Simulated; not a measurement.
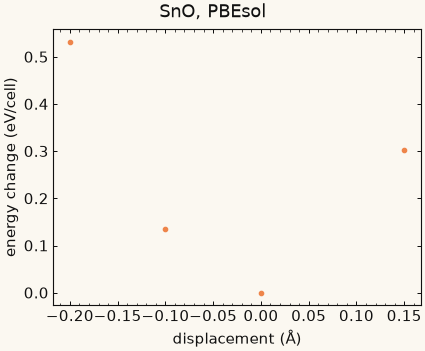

The figure shows the energy change against displacement for SnO, space group P4/nmm (No. 129).

Starting cell:
```yaml
crystal:
  lattice:
    - [2.69103, -2.69103, 0.00000]
    - [2.69103, 2.69103, 0.00000]
    - [0.00000, 0.00000, 9.50277]
  atoms:
    - { symbol: Sn, position: [0.75001, 0.24999, 0.87123] }
    - { symbol: Sn, position: [0.24999, 0.75001, 0.12877] }
    - { symbol: Sn, position: [0.74999, 0.25001, 0.37123] }
    - { symbol: Sn, position: [0.25001, 0.74999, 0.62877] }
    - { symbol: O, position: [0.25000, 0.25000, 0.25000] }
    - { symbol: O, position: [0.75000, 0.75000, 0.75000] }
    - { symbol: O, position: [0.25000, 0.25000, 0.75000] }
    - { symbol: O, position: [0.75000, 0.75000, 0.25000] }
```

Computed with an electronic-structure code: all atoms of one element of a crystal moved along a line, all else fixed, by plane-wave density functional theory with PAW datasets, free energies less that of the undisturbed cell, pressure positive in compression; scalar-relativistic. Level: PBEsol, no spin polarisation.

wave cutoff 420 eV; k mesh 10×10×4; occupations Gaussian; smearing width 0.15 eV; k shift (0, 0, 0) (mesh steps); start relaxed; moved element Sn; direction (0, 0, 1) (Cartesian unit vector).

From this curve and the settings, what does the calculation give for the force along the direction (sum over moved atoms) and pressure at the same points?

The force along the direction (sum over moved atoms) falls from 5.19 eV/Å at displacement −0.20 Å to −3.98 eV/Å at 0.15 Å, and changes sign near 0.00 Å. The pressure goes from 0.871 GPa at displacement −0.20 Å to 0.483 GPa at 0.15 Å, not monotonically, with a low of −0.023 GPa at 0.00 Å.

```csv
displacement (Å),force along the direction (sum over moved atoms) (eV/Å),pressure (GPa)
-0.20,5.19,0.871
-0.10,2.70,0.203
0.00,0.00,-0.023
0.15,-3.98,0.483
```

Time and hardware: 4 of the runs behind this (PBEsol single point; inputs of 8 atoms) took 41 to 51 s of wall time each, on 2 threads of Intel Xeon at 2.5 GHz (Skylake/Cascade Lake). Launch command: `dft run input.yaml --threads 2 --pin off --max-ram 5120MiB --backend cpu --events-out ev --progress --plain --runs-dir out`. The hosts were shared, so the times are rough. The program was a development build.
